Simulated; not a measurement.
```
CELL_PARAMETERS angstrom
4.07044 0.00000 0.00000
-2.03522 3.52511 0.00000
0.00000 0.00000 5.33658
ATOMIC_POSITIONS crystal
Ba 0.00000 0.00000 0.00000
Si 0.33333 0.66667 0.43632
Si 0.66667 0.33333 0.56368
```

Space group P-3m1.

Level of theory: DFT PBE, scalar-relativistic, plane waves, PAW.

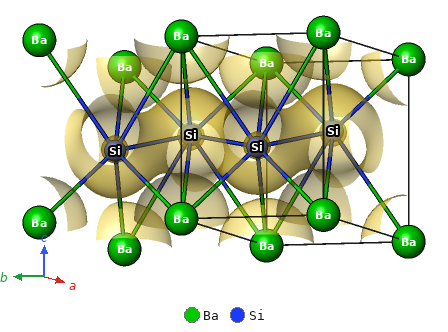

BaSi₂. Isosurface of the valence charge density (pseudo) at 0.2 e/Å³ (yellow), seen at an oblique angle. Sticks mark near contacts.

In a PAW calculation such maps are meaningful between the atoms, not at the nuclei.

Question: How is the density connected at this value?

Answer: At this value the density is joined into sheets; it holds about 75 % of the electrons treated as valence (semicore included). It bridges the sampled Si–Si (2.45 Å) contacts, where the density stays above the isovalue. It is pinched off along the sampled Ba–Si (3.31 Å) and Ba–Si (3.82 Å) contacts. On the grid the lowest density along these lines, outside the cores, is 0.46 e/Å³ (Si–Si, 2.45 Å), 0.13 e/Å³ (Ba–Si, 3.31 Å) and 0.07 e/Å³ (Ba–Si, 3.82 Å).

Question: Does the calculation make it a metal, or give it a gap?

Answer: It has no gap at the Fermi level at this level of theory.

A run of the PBE cell relaxation behind this (3 atoms in its input) took 48 s (wall time) on one thread of Arm Neoverse V2, with a peak memory of 0.44 GiB. Launch command: `dft run input.yaml --threads 1 --pin off --max-ram 2560MiB --backend cpu --events-out ev --progress --plain --runs-dir out`. The host was shared, so the time is rough. The program was a development build.
